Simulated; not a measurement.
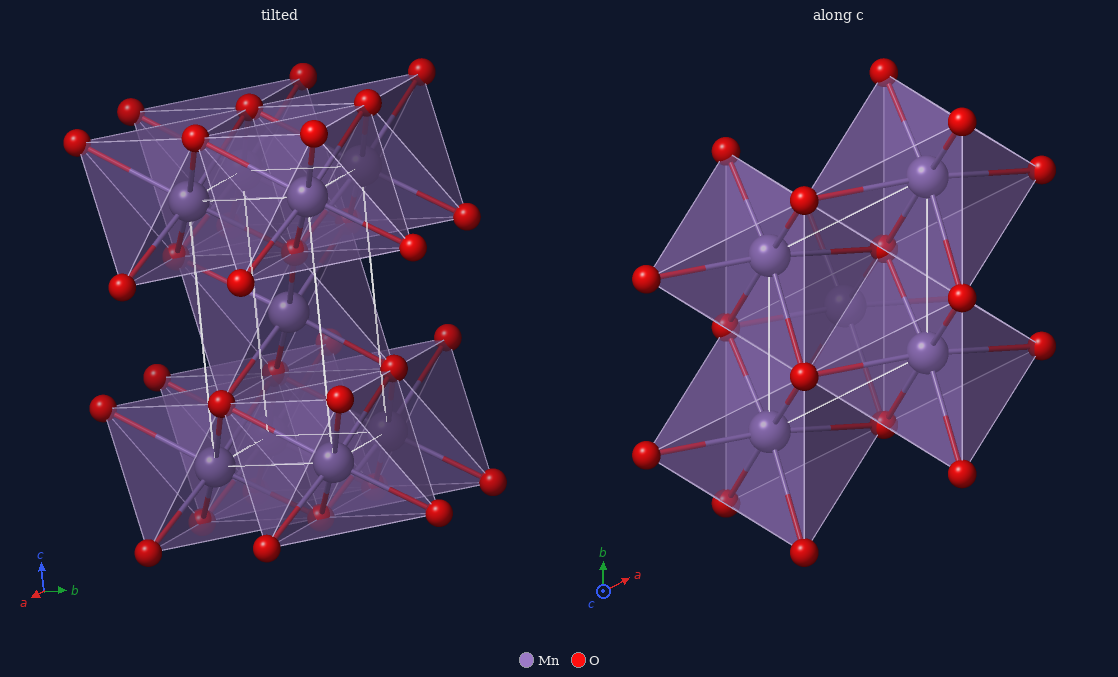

Structure drawing (polyhedral), viewed slightly off an axis and along the c axis. The unit cell is outlined; an atom on or near a face, edge or corner is repeated at each equivalent position. A few atoms beyond the faces are included. Cell: a = 3.24 Å, b = 3.24 Å, c = 5.42 Å, α = 72.74°, β = 73.19°, γ = 60.43°.

The initial geometry was a structure as deposited in the Crystallography Open Database. The cell was then strained or its atoms displaced on purpose. It was run through an electronic-structure code as a DFT input.

What can be read from this drawing?

It has the composition MnO. All rotations and mirrors are lost; the group is P1. It is a distorted form of a face-centred cubic structure, space group Fm-3m (No. 225) within 0.45 Å: rock salt (NaCl type). Atoms per cell: 4 (2 Mn, 2 O). The polyhedra are MnO6 octahedra; they share corners and edges. The neighbours of Mn are six O in a distorted octahedral arrangement at about 2.1 to 2.4 Å. O is linked to six Mn in a distorted octahedral arrangement at about 2.1 to 2.4 Å.

All computed values are from DFT PBE+U, scalar-relativistic, plane waves, PAW. Settings: a basis cut at 420 eV, k-points about 0.21 Å⁻¹ apart, Gaussian smearing of 0.05 eV, U_eff = 3.90 eV on Mn d, collinear spins.

Which atoms carry magnetic moments in this run, and how do they order?

The state reached is antiferromagnetic. Sizes: Mn 4.2 μB; net moment 0.0 μB in the run's cell of 4 atoms.

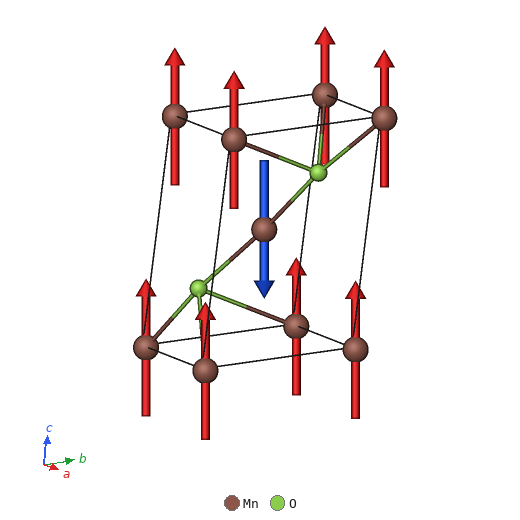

Site moments above 0.25 μB as arrows, small induced ones on non-metal atoms left out (red along the largest or up, blue against, purple across). The run's cell of 4 atoms is drawn in a reduced setting, so axes and origin can differ from the first picture.

Metal or not?

A semiconductor at this level, with a gap of 1.48 eV on the k-mesh.

Is the structure in equilibrium?

No. The largest force is 0.66 eV/Å, on Mn. The pressure is -0.6 GPa. The stress isn't hydrostatic: its largest component is 1.8 GPa in size.

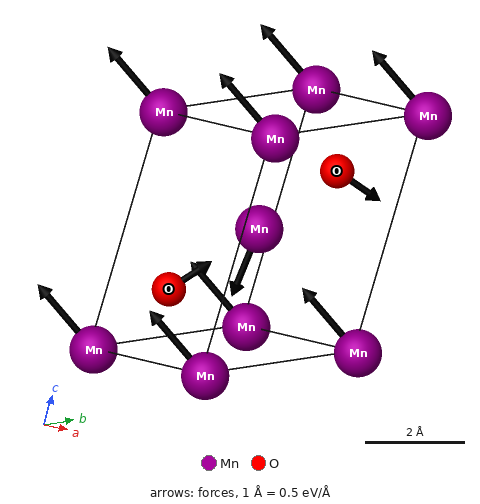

The forces as arrows. The run's cell of 4 atoms is drawn in a reduced setting, so axes and origin can differ from the first picture.

A run of the PBE+U single point behind this (4 atoms in its input) took 47 s of wall time on 4 threads of Arm Neoverse V2, with a peak memory of 1.5 GiB. The command was `dft run input.yaml --threads 4 --pin off --max-ram 7168MiB --backend cpu --events-out ev --progress --plain --runs-dir out`. The host was shared, so the time is rough. The program was a development build.
